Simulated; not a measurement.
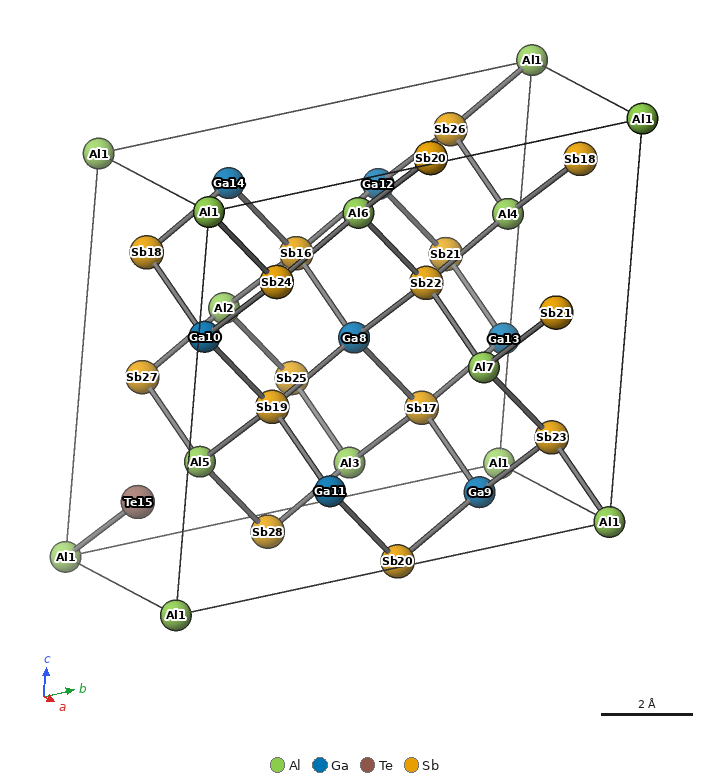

Figure 1. The structure as given in the input (ball-and-stick view of the cell of the calculation, seen slightly off an axis; atoms are numbered from 1 in the order of the input). An atom can appear more than once, as a periodic image.

**Run report: Al7Ga7Sb13Te, geometry relaxation (part 1 of 3)**

Al7Ga7Sb13Te (defect cell, 28 atoms in the cell), computed with DFT PBE, scalar-relativistic, plane waves, PAW, spin-polarised.

The structure derives from a Materials Project entry. It belongs to a series of runs on one base structure; here: Te on a Sb site (a), charge +0, atoms relaxed at the host's cell. Figures and captions count atoms from 1; the log counts them from 0 in places.

The input
```yaml
crystal:
  lattice:
    - [4.3988923859, 5.0794034062, 7.1803629208]
    - [-6.5983385788, 1.2698508515, 7.1803629207]
    - [2.1994461929, -6.3492542578, 7.1803629207]
  atoms:
    - { symbol: Al, position: [0.9998095526, 0.9998095526, 0.9998095526], spin: 0.2 }
    - { symbol: Al, position: [0.1426666955, 0.2855238383, 0.571238124] }
    - { symbol: Al, position: [0.2855238383, 0.571238124, 0.1426666955] }
    - { symbol: Al, position: [0.4283809812, 0.8569524098, 0.7140952669] }
    - { symbol: Al, position: [0.571238124, 0.1426666955, 0.2855238383] }
    - { symbol: Al, position: [0.7140952669, 0.4283809812, 0.8569524098] }
    - { symbol: Al, position: [0.8569524098, 0.7140952669, 0.4283809812] }
    - { symbol: Ga, position: [0.5000716486, 0.5000716486, 0.5000716486] }
    - { symbol: Ga, position: [0.6429287914, 0.7857859343, 0.07150022] }
    - { symbol: Ga, position: [0.7857859343, 0.07150022, 0.6429287914] }
    - { symbol: Ga, position: [0.9286430771, 0.3572145057, 0.2143573628], spin: 0.2 }
    - { symbol: Ga, position: [0.07150022, 0.6429287914, 0.7857859343] }
    - { symbol: Ga, position: [0.2143573628, 0.9286430771, 0.3572145057], spin: 0.2 }
    - { symbol: Ga, position: [0.3572145057, 0.2143573628, 0.9286430771], spin: 0.2 }
    - { symbol: Te, position: [0.1250494197, 0.1250494197, 0.1250494197], spin: 0.2 }
    - { symbol: Sb, position: [0.2679065626, 0.4107637054, 0.6964779911] }
    - { symbol: Sb, position: [0.4107637054, 0.6964779911, 0.2679065626] }
    - { symbol: Sb, position: [0.5536208483, 0.9821922768, 0.839335134] }
    - { symbol: Sb, position: [0.6964779911, 0.2679065626, 0.4107637054] }
    - { symbol: Sb, position: [0.839335134, 0.5536208483, 0.9821922768] }
    - { symbol: Sb, position: [0.9821922768, 0.839335134, 0.5536208483] }
    - { symbol: Sb, position: [0.6250693791, 0.6250693791, 0.6250693791] }
    - { symbol: Sb, position: [0.767926522, 0.9107836648, 0.1964979505] }
    - { symbol: Sb, position: [0.9107836648, 0.1964979505, 0.767926522] }
    - { symbol: Sb, position: [0.0536408077, 0.4822122363, 0.3393550934] }
    - { symbol: Sb, position: [0.1964979505, 0.767926522, 0.9107836648] }
    - { symbol: Sb, position: [0.3393550934, 0.0536408077, 0.4822122363] }
    - { symbol: Sb, position: [0.4822122363, 0.3393550934, 0.0536408077] }
  host:
    lattice:
      - [2.1994461929, 1.2698508515, 7.1803629207]
      - [-2.1994461929, 1.2698508515, 7.1803629207]
      - [0.0, -2.5397017031, 7.1803629207]
    atoms:
      - { symbol: Al, position: [0.9998095526, 0.9998095526, 0.9998095526] }
      - { symbol: Ga, position: [0.5000716486, 0.5000716486, 0.5000716486] }
      - { symbol: Sb, position: [0.1250494197, 0.1250494197, 0.1250494197] }
      - { symbol: Sb, position: [0.6250693791, 0.6250693791, 0.6250693791] }
basis:
  ecutwfc: 420
  xc_grid: 2
kpoints:
  mp_grid: { grid: [2, 2, 2], shift: [0.5, 0.5, 0.5] }
hamiltonian:
  xc: pbe
scf:
  occupations: { method: gaussian, width: 0.02 }
output:
  forces: true
  stress: false
  eigenvalues: true
  populations: true
  charged_corrections: { defect_position: [0.12504942, 0.12504942, 0.12504942] }
magnetization:
  spin_polarized: true
relax:
  adjacent_minimum: "off"
  f_tol: 0.025
  max_steps: 45
```

Hardware: 4 threads of Intel Xeon (Sapphire Rapids), 32 GiB of memory available, shared host.

Run as:
```bash
dft run input.yaml --threads 4 --pin off --max-ram 10240MiB --backend cpu --events-out ev --progress --plain --runs-dir out
```

Output
```
Engine: dft, x86_64-unknown-linux-gnu
Pseudopotentials: kind: paw
Pseudopotential: Al, paw, valence charge 3, recommended cutoff 420 eV (normal), Al.paw
Pseudopotential: Ga, paw, valence charge 13, recommended cutoff 420 eV (normal), Ga.paw
Pseudopotential: Te, paw, valence charge 16, recommended cutoff 420 eV (normal), Te.paw
Pseudopotential: Sb, paw, valence charge 15, recommended cutoff 420 eV (normal), Sb.paw
Functional definition: PBE
  parameter kappa = 0.804
  parameter beta = 0.06672455060314922
  exchange = pbe_x(kappa = kappa, mu = beta*pi^2/3)
  correlation = pbe_c(beta = beta)
Crystal: 28 atoms, lattice volume = 842.290 Å³
Basis set: ecut = 420 eV, 16505 PW (Γ), exchange–correlation on 144×144×144 points (8 copies of the dense FFT grid, shifted against one another)
Bands: 195, of which v1, the nominal top of the filled ones, is band 162 counted from 1 (161 counted from 0)
Symmetry: 3 space group operations
Space group: R3 (ITA 146), of the structure as read, at distance tolerance 9.4e-5 Å
Magnetic group: BNS 146.10 (UNI 1240), of the structure as read, at distance tolerance 9.4e-5 Å
k-points: 2 of 8 (time reversal used)
Non-local potential: Al, projectors of the file, l = 0: 2, l = 1: 2, l = 2: 1
Non-local potential: Ga, projectors of the file, l = 0: 2, l = 1: 2, l = 2: 3, l = 3: 1
Non-local potential: Te, projectors of the file, l = 0: 2, l = 1: 2, l = 2: 2, l = 3: 2
Non-local potential: Sb, projectors of the file, l = 0: 2, l = 1: 2, l = 2: 2, l = 3: 2
PAW form: soft (Blöchl's): semilocal exchange-correlation on the pseudo side does not see the compensation charge
PAW one-centre angular grid: Al, 110 points (default); XC on 64 Gauss nodes
PAW one-centre angular grid: Ga, 590 points (default); XC on 64 Gauss nodes
PAW one-centre angular grid: Te, 590 points (default); XC on 64 Gauss nodes
PAW one-centre angular grid: Sb, 590 points (default); XC on 64 Gauss nodes
Initial density: superposition of atomic densities (chi_scale 0.1, normalization cell)
Starting moments: Σ|m| = 1 μB on 5 of 28 sites
Initial wavefunctions: pseudopotential atomic-orbital guess
Functional: x = pbe(κ = 0.804, μ = 0.2195149727645171), c = pbe(β = 0.06672455060314922)
iter 1 solved again at ethr=1.92e-3 eV; its pass at ethr=3.10e-3 eV (dr2=6.20e0 eV) is discarded
SCF iter   1: F=—  HF=-121526.952976 eV  |F-HF|=—  |Δ(HF+E_count)|=         —  Δρ=1.41e-2 (↑1.40e-2 ↓1.41e-2)  dr2=6.19e0  dr2_m=2.72e-1  M=0.360 μB ∫|m|=0.377 μB  β_m=0.30  ethr=1.92e-3  ⟨swp⟩=2.5  Hψ=3940  notcnv=0
preconditioner: auto → Kerker (q_TF=auto, 2.325 Å⁻¹)  [metal: Δε(μ)=0.021 eV  Ē_g=11.208 eV  σ=0.020 eV  W_gap=0.48  n_scr=184 (ndim 8)  ℏωp=17.3 eV  f_vac=0.000  D(μ)=29.62/eV (n_scr^D=214)]
spin=Collinear: Kerker preconditioning applied to the charge; magnetization (m = ρ↑ − ρ↓) channel mixes plain (no charge-response kernel on spin).
SCF iter   2: F=—  HF=-121526.674656 eV  |F-HF|=—  |Δ(HF+E_count)|=   2.78e-1  Δρ=1.12e-2 (↑1.08e-2 ↓1.12e-2)  dr2=4.11e0  dr2_m=1.36e-1  M=0.348 μB ∫|m|=0.364 μB  β_m=0.30  ethr=1.92e-3  ⟨swp⟩=1.0  Hψ=780  notcnv=0
SCF iter   3: F=—  HF=-121526.064650 eV  |F-HF|=—  |Δ(HF+E_count)|=   6.10e-1  Δρ=3.80e-3 (↑3.35e-3 ↓3.80e-3)  dr2=2.90e-1  dr2_m=6.77e-2  M=0.354 μB ∫|m|=0.370 μB  β_m=0.30  ethr=1.27e-3  ⟨swp⟩=4.5  Hψ=1318  notcnv=0
SCF iter   4: F=—  HF=-121526.056373 eV  |F-HF|=—  |Δ(HF+E_count)|=   8.28e-3  Δρ=2.76e-3 (↑2.76e-3 ↓2.39e-3)  dr2=1.32e-1  dr2_m=3.38e-2  M=0.351 μB ∫|m|=0.366 μB  β_m=0.30  ethr=8.96e-5  ⟨swp⟩=2.0  Hψ=1290  notcnv=0  defer=110
SCF iter   5: F=—  HF=-121526.100345 eV  |F-HF|=—  |Δ(HF+E_count)|=   4.40e-2  Δρ=1.89e-3 (↑1.89e-3 ↓1.50e-3)  dr2=3.50e-2  dr2_m=1.69e-2  M=0.350 μB ∫|m|=0.365 μB  β_m=0.30  ethr=4.08e-5  ⟨swp⟩=3.0  Hψ=924  notcnv=0  defer=110
SCF iter   6: F=—  HF=-121526.115933 eV  |F-HF|=—  |Δ(HF+E_count)|=   1.56e-2  Δρ=1.27e-3 (↑1.02e-3 ↓1.27e-3)  dr2=8.79e-3  dr2_m=8.43e-3  M=0.348 μB ∫|m|=0.363 μB  β_m=0.30  ethr=1.08e-5  ⟨swp⟩=2.0  Hψ=1060  notcnv=0  defer=110
SCF iter   7: F=—  HF=-121526.120343 eV  |F-HF|=—  |Δ(HF+E_count)|=   4.41e-3  Δρ=7.70e-4 (↑7.50e-4 ↓7.70e-4)  dr2=1.16e-3  dr2_m=4.22e-3  M=0.347 μB ∫|m|=0.363 μB  β_m=0.30  ethr=2.72e-6  ⟨swp⟩=2.0  Hψ=1395  notcnv=0  defer=110
Mixer restart at iter 7: flushing history
spin-set hold released at iteration 7 (site moments contracting): the magnetisation degrees of freedom join the quasi-Newton model from the next iteration; the mixer history was flushed
SCF iter   8: F=—  HF=-121526.120857 eV  |F-HF|=—  |Δ(HF+E_count)|=   5.15e-4  Δρ=5.42e-4 (↑5.42e-4 ↓5.39e-4)  dr2=8.33e-4  dr2_m=2.12e-3  M=0.348 μB ∫|m|=0.363 μB  β_m=0.65  ethr=3.58e-7  ⟨swp⟩=1.0  Hψ=725  notcnv=0  defer=110
SCF iter   9: F=—  HF=-121526.121706 eV  |F-HF|=—  |Δ(HF+E_count)|=   8.48e-4  Δρ=3.62e-5 (↑3.62e-5 ↓3.61e-5)  dr2=1.91e-4  dr2_m=1.26e-6  M=0.352 μB ∫|m|=0.369 μB  β_m=0.70  ethr=2.58e-7  ⟨swp⟩=2.0  Hψ=968  notcnv=0  defer=110
SCF iter  10: F=—  HF=-121526.121751 eV  |F-HF|=—  |Δ(HF+E_count)|=   4.51e-5  Δρ=2.77e-5 (↑2.62e-5 ↓2.77e-5)  dr2=1.21e-4  dr2_m=4.95e-7  M=0.356 μB ∫|m|=0.373 μB  β_m=0.73  ethr=5.92e-8  ⟨swp⟩=2.0  Hψ=1014  notcnv=0  defer=110
SCF iter  11: F=—  HF=-121526.121773 eV  |F-HF|=—  |Δ(HF+E_count)|=   2.17e-5  Δρ=1.50e-5 (↑1.40e-5 ↓1.50e-5)  dr2=4.18e-5  dr2_m=1.42e-7  M=0.362 μB ∫|m|=0.379 μB  β_m=0.80  ethr=3.76e-8  ⟨swp⟩=2.0  Hψ=1037  notcnv=0  defer=110
SCF iter  12: F=—  HF=-121526.121774 eV  |F-HF|=—  |Δ(HF+E_count)|=   1.01e-6  Δρ=7.68e-6 (↑7.68e-6 ↓7.49e-6)  dr2=3.29e-6  dr2_m=1.41e-7  M=0.369 μB ∫|m|=0.387 μB  β_m=0.90  ethr=4.84e-9  ⟨swp⟩=12.0  Hψ=3763  notcnv=0
SCF iter  13: F=-121526.121776 eV  HF=-121526.121776 eV  |F-HF|=2.25e-8  |Δ(HF+E_count)|=   2.09e-6  Δρ=2.54e-6 (↑2.54e-6 ↓2.27e-6)  dr2=2.46e-7  dr2_m=8.19e-9  M=0.372 μB ∫|m|=0.389 μB  ethr=1.02e-9  ⟨swp⟩=4.2  Hψ=2256  notcnv=0
SCF 1 converged in 13 iterations: F = -121526.121776 eV  dr2 = 2.46e-7
  greatest PAW one-centre occupation: 0.998 electrons in one spin orbital (limit 2), on the Te atom at site 14 (counted from 0), in its partial waves of l = 2
relax step   1: F+E_penalty+E_count = -121526.12177573 eV  Δ(F+E_penalty+E_count) = +0.000e0 eV  max|allowed force component| = 5.973e-1 eV/Å  Δτ_max = 0.0000 Å  (13 SCF iters, dr2 threshold 1.56e-5 eV, accepted)
Initial density: handed on by an earlier stage of this run
Starting moments: Σ|m| = 1 μB on 5 of 28 sites; this step starts from the density that it was given
Initial wavefunctions: those handed on with the density
iter 1 solved again at ethr=4.61e-5 eV; its pass at ethr=3.10e-3 eV (dr2=1.49e-1 eV) is discarded
SCF iter   1: F=—  HF=-121526.081551 eV  |F-HF|=—  |Δ(HF+E_count)|=         —  Δρ=5.32e-3 (↑2.13e-3 ↓5.32e-3)  dr2=1.54e-1  dr2_m=8.18e-2  M=0.340 μB ∫|m|=0.356 μB  β_m=0.30  ethr=4.61e-5  ⟨swp⟩=2.0  Hψ=2390  notcnv=0  defer=110
preconditioner: auto → Kerker (q_TF=auto, 2.325 Å⁻¹)  [metal: Δε(μ)=0.020 eV  Ē_g=11.398 eV  σ=0.020 eV  W_gap=0.45  n_scr=184 (ndim 8)  ℏωp=17.3 eV  f_vac=0.045  D(μ)=30.67/eV (n_scr^D=244)]
spin=Collinear: Kerker preconditioning applied to the charge; magnetization (m = ρ↑ − ρ↓) channel mixes plain (no charge-response kernel on spin).
SCF iter   2: F=—  HF=-121526.107049 eV  |F-HF|=—  |Δ(HF+E_count)|=   2.55e-2  Δρ=3.77e-3 (↑1.60e-3 ↓3.77e-3)  dr2=1.02e-1  dr2_m=4.08e-2  M=0.344 μB ∫|m|=0.360 μB  β_m=0.65  ethr=4.61e-5  ⟨swp⟩=2.0  Hψ=689  notcnv=0  defer=110
SCF iter   3: F=—  HF=-121526.127415 eV  |F-HF|=—  |Δ(HF+E_count)|=   2.04e-2  Δρ=3.35e-4 (↑2.86e-4 ↓3.35e-4)  dr2=1.44e-2  dr2_m=1.23e-4  M=0.370 μB ∫|m|=0.386 μB  β_m=0.82  ethr=3.16e-5  ⟨swp⟩=3.0  Hψ=998  notcnv=0  defer=110
SCF iter   4: F=—  HF=-121526.127377 eV  |F-HF|=—  |Δ(HF+E_count)|=   3.76e-5  Δρ=2.18e-4 (↑2.02e-4 ↓2.18e-4)  dr2=3.66e-3  dr2_m=1.21e-5  M=0.388 μB ∫|m|=0.405 μB  β_m=0.69  ethr=4.47e-6  ⟨swp⟩=2.0  Hψ=1102  notcnv=0  defer=110
SCF iter   5: F=—  HF=-121526.126131 eV  |F-HF|=—  |Δ(HF+E_count)|=   1.25e-3  Δρ=1.03e-4 (↑1.03e-4 ↓9.23e-5)  dr2=1.11e-3  dr2_m=2.03e-6  M=0.397 μB ∫|m|=0.414 μB  β_m=0.78  ethr=1.13e-6  ⟨swp⟩=2.0  Hψ=1095  notcnv=0  defer=110
SCF iter   6: F=—  HF=-121526.126123 eV  |F-HF|=—  |Δ(HF+E_count)|=   7.77e-6  Δρ=4.45e-5 (↑4.45e-5 ↓4.37e-5)  dr2=2.67e-4  dr2_m=3.51e-7  M=0.403 μB ∫|m|=0.420 μB  β_m=0.89  ethr=3.45e-7  ⟨swp⟩=2.0  Hψ=1037  notcnv=0  defer=110
SCF iter   7: F=—  HF=-121526.126151 eV  |F-HF|=—  |Δ(HF+E_count)|=   2.72e-5  Δρ=1.66e-5 (↑1.66e-5 ↓1.57e-5)  dr2=3.68e-5  dr2_m=3.01e-8  M=0.406 μB ∫|m|=0.424 μB  β_m=0.94  ethr=8.25e-8  ⟨swp⟩=2.0  Hψ=897  notcnv=0  defer=110
SCF iter   8: F=-121526.126156 eV  HF=-121526.126160 eV  |F-HF|=3.40e-6  |Δ(HF+E_count)|=   9.24e-6  Δρ=9.51e-6 (↑9.51e-6 ↓9.34e-6)  dr2=5.83e-6  dr2_m=1.28e-9  M=0.407 μB ∫|m|=0.425 μB  ethr=6.90e-9  ⟨swp⟩=12.5  Hψ=3130  notcnv=0
SCF 2 converged in 8 iterations: F = -121526.126156 eV  dr2 = 5.83e-6
[... from here on the iterations of each SCF are left out, up to the last one ...]
relax step   2: F+E_penalty+E_count = -121526.12615640 eV  Δ(F+E_penalty+E_count) = -4.381e-3 eV  max|allowed force component| = 4.934e-1 eV/Å  Δτ_max = 0.1904 Å  (8 SCF iters, dr2 threshold 2.23e-5 eV, accepted)
preconditioner: auto → Resta (q_TF=auto, 2.325 Å⁻¹)  ε∞=3.3  [insulator: Δε(μ)=0.027 eV  Ē_g=11.407 eV  σ=0.020 eV  W_gap=0.56  n_scr=184 (ndim 8)  ℏωp=17.3 eV  f_vac=0.044  D(μ)=26.23/eV (n_scr^D=196)  ε∞_Penn≈3.3]
spin=Collinear: Resta preconditioning applied to the charge; magnetization (m = ρ↑ − ρ↓) channel mixes plain (no charge-response kernel on spin).
SCF 3 converged in 7 iterations: F = -121526.219212 eV  dr2 = 3.95e-7
relax step   3: F+E_penalty+E_count = -121526.21921172 eV  Δ(F+E_penalty+E_count) = -9.306e-2 eV  max|allowed force component| = 7.339e-2 eV/Å  Δτ_max = 0.0964 Å  (7 SCF iters, dr2 threshold 1.52e-5 eV, accepted)
preconditioner: auto → Resta (q_TF=auto, 2.325 Å⁻¹)  ε∞=3.3  [insulator: Δε(μ)=0.025 eV  Ē_g=11.398 eV  σ=0.020 eV  W_gap=0.53  n_scr=184 (ndim 8)  ℏωp=17.3 eV  f_vac=0.044  D(μ)=27.31/eV (n_scr^D=208)  ε∞_Penn≈3.3]
spin=Collinear: Resta preconditioning applied to the charge; magnetization (m = ρ↑ − ρ↓) channel mixes plain (no charge-response kernel on spin).
SCF 4 converged in 9 iterations: F = -121526.223063 eV  dr2 = 1.43e-10
relax step   4: F+E_penalty+E_count = -121526.22306314 eV  Δ(F+E_penalty+E_count) = -3.851e-3 eV  max|allowed force component| = 2.584e-2 eV/Å  Δτ_max = 0.0137 Å  (9 SCF iters, accepted)
SCF iter   1: F=—  HF=-121526.222906 eV  |F-HF|=—  |Δ(HF+E_count)|=         —  Δρ=3.15e-5 (↑2.61e-5 ↓3.15e-5)  dr2=1.61e-5  dr2_m=9.60e-7  M=0.398 μB ∫|m|=0.416 μB  β_m=0.30  ethr=7.06e-8  ⟨swp⟩=2.8  Hψ=1597  notcnv=0  defer=110
preconditioner: auto → Resta (q_TF=auto, 2.325 Å⁻¹)  ε∞=3.3  [insulator: Δε(μ)=0.025 eV  Ē_g=11.397 eV  σ=0.020 eV  W_gap=0.53  n_scr=184 (ndim 8)  ℏωp=17.3 eV  f_vac=0.044  D(μ)=27.48/eV (n_scr^D=208)  ε∞_Penn≈3.3]
spin=Collinear: Resta preconditioning applied to the charge; magnetization (m = ρ↑ − ρ↓) channel mixes plain (no charge-response kernel on spin).
SCF iter   2: F=—  HF=-121526.223158 eV  |F-HF|=—  |Δ(HF+E_count)|=   2.52e-4  Δρ=2.26e-5 (↑1.91e-5 ↓2.26e-5)  dr2=7.72e-6  dr2_m=4.79e-7  M=0.398 μB ∫|m|=0.416 μB  β_m=0.65  ethr=4.97e-9  ⟨swp⟩=1.0  Hψ=900  notcnv=0  defer=110
SCF iter   3: F=—  HF=-121526.223158 eV  |F-HF|=—  |Δ(HF+E_count)|=   7.85e-7  Δρ=2.65e-6 (↑2.65e-6 ↓2.63e-6)  dr2=2.51e-7  dr2_m=1.67e-9  M=0.398 μB ∫|m|=0.416 μB  β_m=0.70  ethr=2.39e-9  ⟨swp⟩=2.0  Hψ=897  notcnv=0  defer=110
iter 4 did not close the SCF: its close was put off for a magnetic moment that had not settled (scf_convergence_deferred on its scf_iter line)
SCF iter   4: F=-121526.223158 eV  HF=-121526.223158 eV  |F-HF|=1.13e-8  |Δ(HF+E_count)|=   4.75e-8  Δρ=8.51e-7 (↑8.36e-7 ↓8.51e-7)  dr2=2.57e-8  dr2_m=3.40e-10  M=0.398 μB ∫|m|=0.416 μB  β_m=0.70  ethr=3.10e-11  ⟨swp⟩=8.0  Hψ=3115  notcnv=0
SCF iter   5: F=-121526.223158 eV  HF=-121526.223158 eV  |F-HF|=1.78e-9  |Δ(HF+E_count)|=   4.25e-9  Δρ=3.91e-7 (↑3.70e-7 ↓3.91e-7)  dr2=4.44e-9  dr2_m=1.15e-10  M=0.398 μB ∫|m|=0.416 μB  ethr=7.94e-12  ⟨swp⟩=1.0  Hψ=1834  notcnv=0
SCF 5 converged in 5 iterations: F = -121526.223158 eV  dr2 = 4.44e-9
relax step   5: F+E_penalty+E_count = -121526.22315834 eV  Δ(F+E_penalty+E_count) = -9.520e-5 eV  max|allowed force component| = 8.524e-3 eV/Å  Δτ_max = 0.0036 Å  (5 SCF iters, accepted)
```

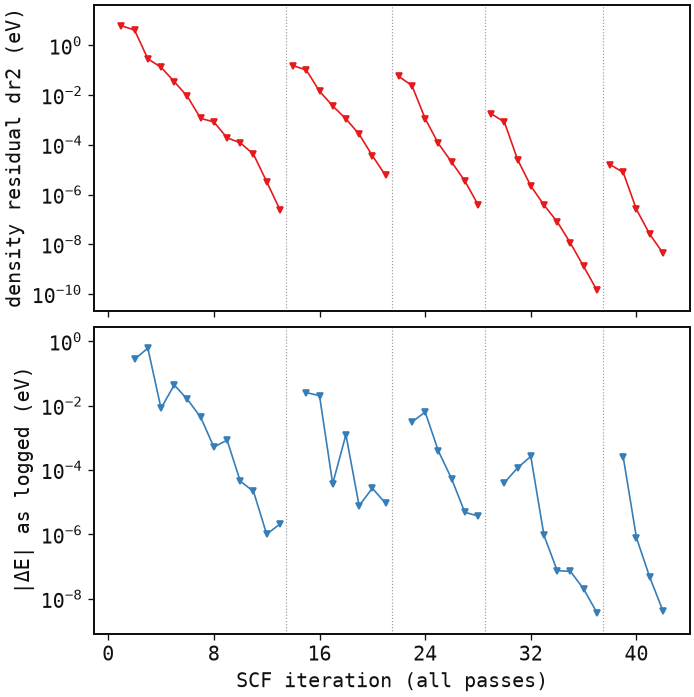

Figure 2. Convergence of the self-consistent field: density residual dr2 and size of the energy change against the SCF iteration. The dotted lines part the SCF passes of the relaxation: geometry steps, rejected trials and re-solves on a re-selected basis. The 5 passes take 5 to 13 iterations each, 42 in all.

The PBE relaxation behind this (28 atoms in its input) took 2.9 min (wall time) on 4 threads of Intel Xeon Platinum 8488C (Sapphire Rapids). The machine was shared with other jobs. The program was a development build.
